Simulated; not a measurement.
The structure in question:

```cif
data_structure
_symmetry_space_group_name_H-M 'P 1'
_symmetry_Int_Tables_number 1
_cell_length_a 3.1793
_cell_length_b 3.1793
_cell_length_c 13.1523
_cell_angle_alpha 90.000
_cell_angle_beta 90.000
_cell_angle_gamma 120.000
_cell_volume 115.13
loop_
_atom_site_label
_atom_site_type_symbol
_atom_site_fract_x
_atom_site_fract_y
_atom_site_fract_z
_atom_site_occupancy
W1 W 0.33333 0.66667 0.75000 1
W2 W 0.66667 0.33333 0.25000 1
S1 S 0.33333 0.66667 0.13051 1
S2 S 0.66667 0.33333 0.63051 1
S3 S 0.33333 0.66667 0.36949 1
S4 S 0.66667 0.33333 0.86949 1
```

Say what kind of structure these coordinates give.

The formula is WS₂. It belongs to space group P6_3/mmc (No. 194) and has a primitive hexagonal lattice. Among the common structure types it is 2H molybdenite (MoS₂) type. In the cell are 2 W, 4 S, which makes 2 formula units. The polyhedra are WS6 trigonal prisms; they share edges. W bonds to six S in a trigonal prismatic arrangement at 2.42 Å. S is linked to three W in a trigonal pyramidal arrangement at 2.42 Å. Some metal-metal contacts may not be counted. The contacts within bonding distance build WS2 layers parallel to (001).

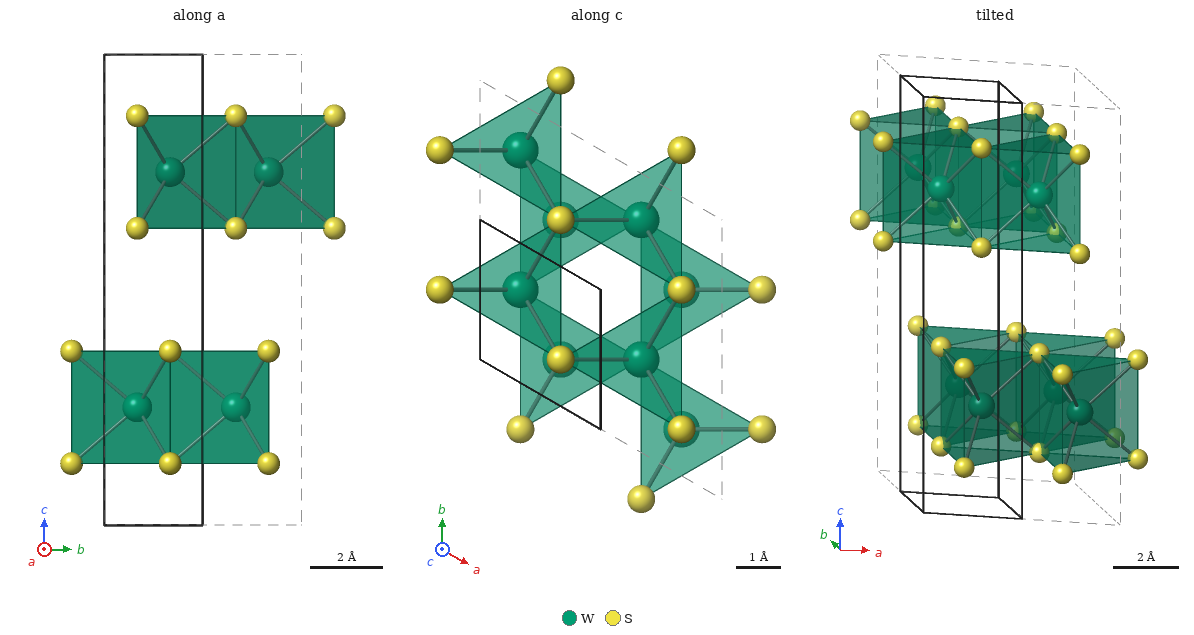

Drawn in the polyhedral manner and seen along the a axis, along the c axis and slightly off an axis. The solid box is one conventional unit cell, and 2×2×1 cells are shown. A few atoms beyond the faces are included.

Provenance: a structure listed in the Materials Project. It was relaxed at fixed volume with the program, DFT PBE+D3(BJ), scalar-relativistic, plane waves, PAW.

Timing: a run of the PBE+D3(BJ) fixed-volume relaxation behind this (6 atoms in its input) needed 55 s on one thread of Arm Neoverse V2, with a peak memory of 0.46 GiB. Launch command: `dft run input.yaml --threads 1 --pin off --max-ram 2560MiB --backend cpu --events-out ev --progress --plain --runs-dir out`. The host was shared, so the time is rough. The program was a development build.
